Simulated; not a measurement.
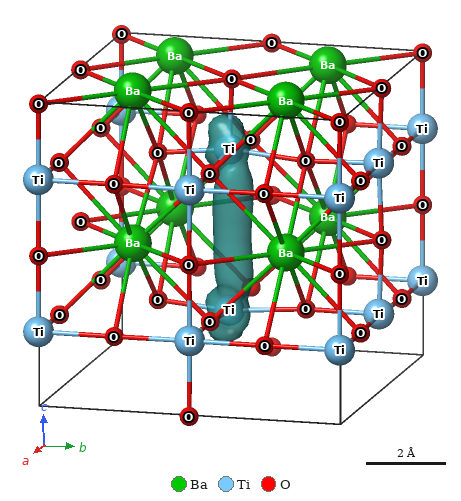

An oxygen vacancy in BaTiO3 (40-site supercell, relaxed). Spin density (up less down): teal surfaces at +0.05, none at −0.05 e/Å³, in the supercell (defect at the centre) seen slightly off an axis.

Host space group R3m; k mesh 3×3×3, Gaussian smearing of 0.05 eV; spin-polarised. Periodic copies of the defect are only 8.0 Å apart, so its states may overlap. The defect started at one place with small seeded moments; other sites and spin states weren't tried.

The calculation used DFT PBE, scalar-relativistic, plane waves, PAW.

In a PAW calculation such maps are meaningful between the atoms, not at the nuclei.

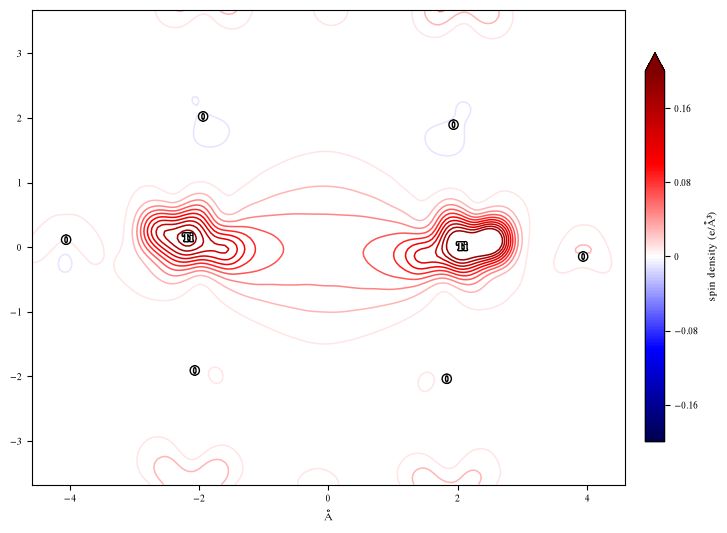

Also shown: a map on a plane through the defect site (centre) and two of its neighbours; periodic copies of the defect may show near the edges.

Q: What does the spin density show?

A: The supercell carries 1.3 μB, not a whole number, so levels are partly filled under the smearing. The unpaired spin is localised: about 85 % of it stands above the even share that like atoms far from the site hold, and about 80 % lies on the 14 atoms within 3.0 Å of the site, out of 39. The largest shares are on one Ti atom 2.1 Å from the site (25 %), one Ti atom 2.2 Å from the site (25 %) and one Ba atom 2.8 Å from the site (under 10 %). Shares are sums over atomic cells sized by the Bader volumes. The cell has no gap at its Fermi level, so the moment rests on partly filled levels; PBE's spreading of carriers and the small cell can cause this, and an isolated defect may keep a whole moment.

Run times: 13 min (neutral defect) and 31 s (perfect supercell), on 4 threads of Arm Neoverse N1, on a shared host.
